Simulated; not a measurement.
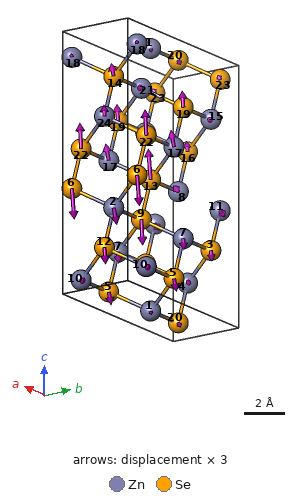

A relaxation of an interface cell of composition ZnSe. The starting structure is drawn; purple arrows show the displacements (the part carried along by the change of the cell is left out), magnified 3 times.

The picture is a ball-and-stick view of the cell of the calculation, reduced to other axes (origin shifted), seen from a free direction. Lengths and directions refer to the drawn axes.

Case: antiphase boundary on (2 1 1), species swapped.

The calculation used DFT PBE, scalar-relativistic, plane waves, PAW. Set-up: plane-wave cutoff 420 eV; k-point mesh 8 × 4 × 2; occupations gaussian; smearing width 0.05 eV; no spin polarisation; cell relaxed at fixed a, b, alpha, beta, gamma; force threshold 0.02 eV/Å; at most 45 steps.

> Atoms of which element are displaced furthest, and by how much?

Selenium: up to 0.55 Å, against 0.30 Å for zinc.

> What did the optimiser do to the structure, and how much energy did it gain?

The largest moves relative to the cell, 0.55 Å, are those of Se6 and Se13. Se13 goes along [1 0 3]. Largest moves by element: Se 0.55 Å, Zn 0.30 Å. The drawn cell changes as follows: a unchanged at 9.928 Å, b unchanged at 4.053 Å, c 14.040 → 15.025 Å (+7.0 %); the volume changes by +7.0 %. Among the contacts that change: Se6–Se22 2.482 → 3.574 Å, Se3–Zn11 2.482 → 2.788 Å, Zn15–Se23 2.482 → 2.745 Å, Zn17–Se19 2.482 → 2.667 Å. Near contacts open, among them: Se6–Se22 (2.48 → 3.57 Å), Se9–Se13 (2.48 → 3.57 Å). Bond angles that change, for instance: Se3–Zn11–Se6 109.5° → 98.9°, Se12–Zn4–Se20 109.5° → 99.5°, Zn15–Se19–Zn17 109.5° → 101.3°. After 10 accepted moves (12 points after the start) the energy has fallen by 1.178 eV per cell of the calculation. The largest force component goes from 1.2 to 0.0067 eV/Å. The pressure goes from 2.61 to 0.67 GPa. The line search rejected the trial step at point 6 of the run, counted from 0. The SCF was repeated once at an unchanged geometry on a basis and grid sized afresh for the cell, which shifted the energy by 11.9 meV per cell of the calculation at most.

Run time: a run of the PBE cell relaxation behind this (24 atoms in its input) took 6.6 min of wall time on 4 threads of AMD EPYC 9R45 (Zen 5), with a peak memory of 4.2 GiB. The command was `dft run input.yaml --threads 4 --pin off --max-ram 11264MiB --backend cpu --events-out ev --progress --plain --runs-dir out`. The host was shared with other jobs. The program was a development build.
